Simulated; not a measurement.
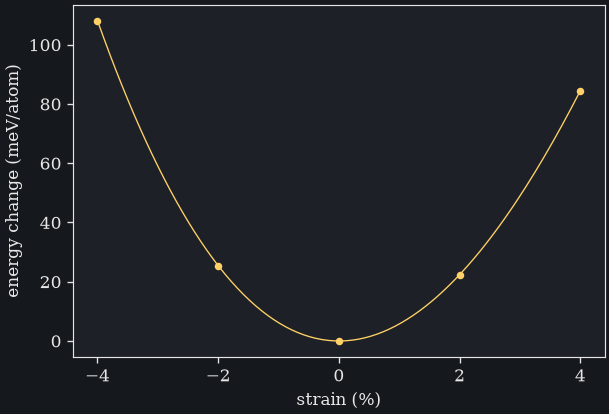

The picture above shows the energy change against strain.

Computed with an electronic-structure code: energy, stress and cell of a relaxed crystal along a series of strains, atoms and what the cell freedom names relaxed within the symmetry; stress is positive in compression; plane waves with PAW datasets, Γ-centred k mesh; energies extrapolated to zero smearing. Level: PBEsol, no spin polarisation.

### For which of these solids was it computed?
A. TaN, P-62m (No. 189), 11.2 Å³/atom, strain kind biaxial ab
B. Al₂GaN₃, Cm (No. 8), 10.8 Å³/atom, strain kind isotropic
C. Al₃Ni₂, P-3m1 (No. 164), 13.5 Å³/atom, strain kind shear ca

B, Al₂GaN₃: energy change from 0 meV/atom to 108 meV/atom. The others give: TaN, energy change from 0.00 meV/atom to 45.42 meV/atom; Al₃Ni₂, energy change from 0.00 meV/atom to 14.67 meV/atom.

For Al₃Ni₂, limits of the calculation: no spin polarisation, a magnetic state may lie lower.

Cost: 18 timed runs behind this (inputs of 5 to 12 atoms) needed 11 s to 3.5 min of wall time each (median 2.4 min), on 1 to 2 threads of various AMD EPYC, Arm Neoverse and Intel Xeon processors. The hosts were shared with other jobs. The program was a development build.
